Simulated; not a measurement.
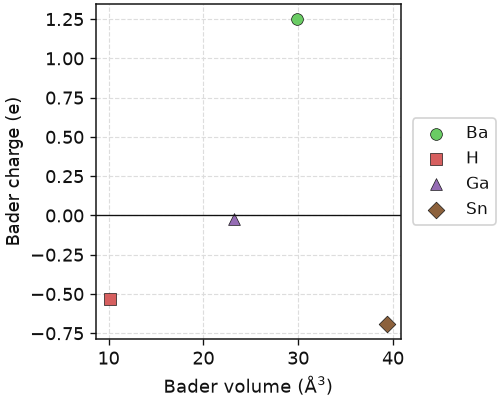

Bader charges of the atoms (positive: electrons lost), against the volumes of their basins.

System: BaGaSnH, space group P3m1, 4 atoms in the cell, a database entry, rescaled.

Level of theory: DFT with PBEsol, PAW plane waves, no spin polarisation, 6×6×5 k mesh, 420 eV cutoff, Gaussian smearing of 0.044 eV.

Question: What are the charges by element?

Answer: The Bader charges are Ba +1.25 e, Ga −0.03 e, H −0.53 e and Sn −0.69 e. Summed over the cell, Ba gives up most (1.2 e) and Sn takes most (0.7 e).

Question: Which atoms take the most room?

Answer: Sn has the largest basins, 39.4 Å³ on average, and H the smallest, 10.1 Å³.

Run time: the run behind this (4 atoms in its input) took 52 s of wall time on one thread (processor not recorded). The program was a development build.
